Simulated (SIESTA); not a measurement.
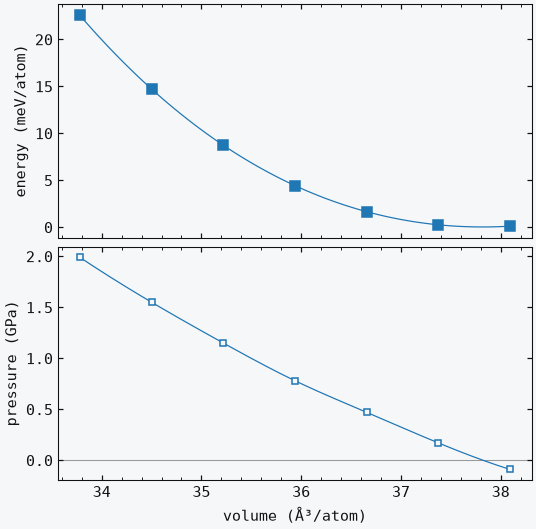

Method: DFT in numerical atomic orbitals with pseudopotentials, no spin polarisation; energies at scaled volumes of the given cell, shape and fractions fixed, counted from the fit's minimum, third-order Birch-Murnaghan fit (SIESTA 5.4.2). Level: PBE.

```tsv
setting	value
k mesh	7×7×7
occupations	Fermi–Dirac
smearing width	0.05 eV
potentials	PseudoDojo 0.4 standard, converted to PSML, two zetas on semicore shells
program settings	basis DZP, mesh cutoff 800 Ry
```

Cell as given: a = 4.667 Å, b = 4.667 Å, c = 4.667 Å, α = 60.00°, β = 60.00°, γ = 60.00°; 2 atoms.

Energy and pressure against volume for KBr, space group Fm-3m (No. 225).

A third-order Birch–Murnaghan fit gives V0 = 37.82 Å³/atom, B0 = 13.8 GPa and B′ = 4.1. The energy falls from 22.61 meV/atom at volume 33.78 Å³/atom to 0.09 meV/atom at 38.09 Å³/atom. The pressure falls from 1.99 GPa at volume 33.78 Å³/atom to −0.09 GPa at 38.09 Å³/atom.

Keep in mind: mulliken charges mean little with such far-reaching orbitals.

A run of the PBE equation of state behind this (2 atoms in its input) took 3.7 min of wall time on one thread of Arm Neoverse V1. The host was shared, so the time is rough.
